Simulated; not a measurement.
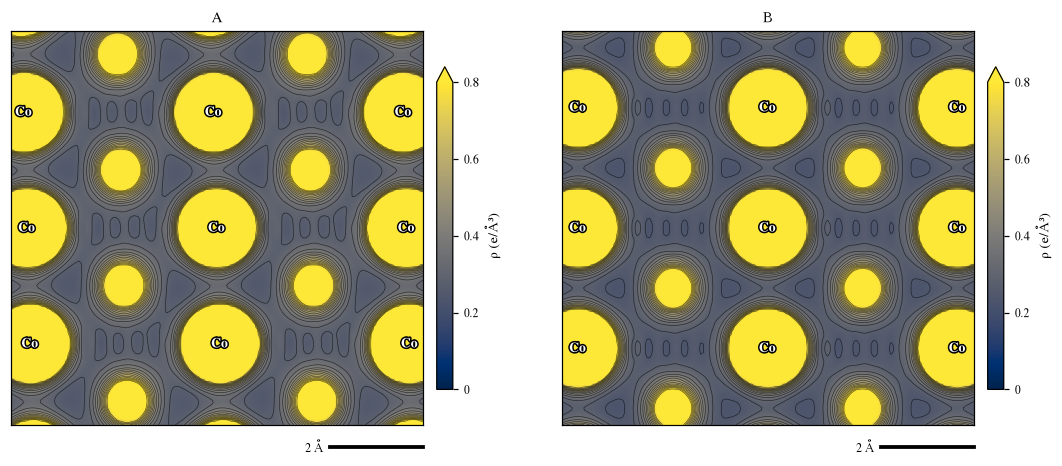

Co. The valence pseudo-density of two cells that differ in size and shape, on the (11̄0) plane of each (indices in the axes of the calculation cell), at one length scale and on one colour scale: B has 11.9 Å³ an atom and A 11.2.

Computed with an electronic-structure code, DFT, PBE, PAW with the program's default frozen-core files, scalar-relativistic.

The density is the valence pseudo-density of a PAW calculation; it isn't the true density close to the nuclei.

The larger cell:

```
Co
1.0
     2.59457    0.00000    0.00000
    -1.29729    2.24696    0.00000
     0.00000    0.00000    4.09100
Co
2
Direct
  0.33333 0.66667 0.25000
  0.66667 0.33333 0.75000
```

The smaller cell: a = 2.519 Å, b = 2.541 Å, c = 4.091 Å, α = 90.41°, β = 91.14°, γ = 120.85°.

**What changes from the larger cell to the smaller?**

From the larger cell to the smaller, one Co–Co contact goes from 2.59 to 2.50 Å, and the density at its midpoint from 0.28 to 0.33 e/Å³; the pressure goes from −16 to −6 GPa.

Of two timed runs behind this (inputs of 2 atoms), the shorter took 11 s of wall time and the longer 84 s, on one thread of Intel Xeon 6975P-C (Granite Rapids). The hosts were shared, so the times are rough. The program was a development build.
